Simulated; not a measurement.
Input of the run:

```yaml
crystal:
  lattice:
    - [5.8263928781, -2.054648955, 0.0]
    - [5.8263928781, 2.054648955, 0.0]
    - [-1.723233014, 0.0, 4.7713478577]
  atoms:
    - { symbol: In, position: [0.88820325, 0.88820325, 0.04684136] }
    - { symbol: In, position: [0.11179675, 0.11179675, 0.95315864] }
    - { symbol: Se, position: [0.66092759, 0.66092759, 0.66895562] }
    - { symbol: Se, position: [0.33907241, 0.33907241, 0.33104438] }
hamiltonian:
  xc: pbesol
  pseudopotentials: { kind: paw }
kpoints:
  mp_grid: { grid: [6, 6, 5] }
  band_path:
    path:
      - [[0.0, 0.5, 0.0], [0.0, 0.0, 0.0], [0.0, 0.0, -0.5]]
      - [[0.0, 0.5, -0.5], [0.0, 0.0, 0.0], [-0.5, -0.5, 0.5]]
      - [[-0.5, 0.0, 0.5], [0.0, 0.0, 0.0], [-0.5, -0.5, 0.0]]
      - [[-0.5, 0.0, 0.0], [0.0, 0.0, 0.0]]
    npoints: 14
scf:
  occupations: { method: fermi_dirac, width: 0.05 }
  n_extra_bands: 10
output:
  forces: true
  stress: true
  eigenvalues: true
  fatbands: false
```

System: InSe, space group C2/m (No. 12), 4 atoms in the primitive cell.

Method: PBEsol, built-in PAW, no spin polarisation, no spin-orbit coupling, 6×6×5 k mesh, 420 eV cutoff.

Predict the main features of the band structure. The path is X–Γ–Y|L–Γ–Z|N–Γ–M|R–Γ.

The material is gapped. The gap along this path is 1.07 eV and indirect, from the valence-band top between Γ and Z to the conduction-band bottom at Y; the smallest direct gap is 1.31 eV, between Γ and Z. The top valence band spans 1.3 eV and the lowest conduction band 1.8 eV. The direct gaps are 2.78 eV at X and 3.79 eV at Γ.

Spin-orbit coupling is left out, which matters for In and Se. The PAW data sets were made with another functional. LDA, GGA and most meta-GGA functionals understate gaps. The cell comes from a database of computed structures, and whether it is the stable form of this composition wasn't checked. In reduced coordinates of the cell that was run, X is (0, 0.5, 0), Y is (0, 0, −0.5), L is (0, 0.5, −0.5), Z is (−0.5, −0.5, 0.5), N is (−0.5, 0, 0.5), M is (−0.5, −0.5, 0) and R is (−0.5, 0, 0).

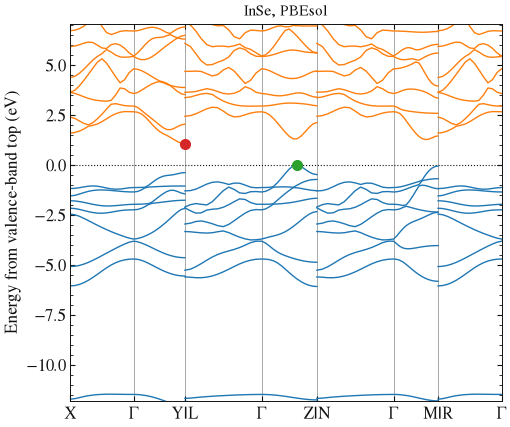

Band structure. Energies are counted from the top of the valence band.

The PBEsol band structure behind this (4 atoms in its input) took 13 s of wall time on 2 threads of Arm Neoverse V1, with a peak memory of 0.51 GiB. The command was `dft run input.yaml --threads 2 --pin off --max-ram 5632MiB --backend cpu --events-out ev --progress --plain --runs-dir out`. The host was shared with other jobs. The program was a development build.
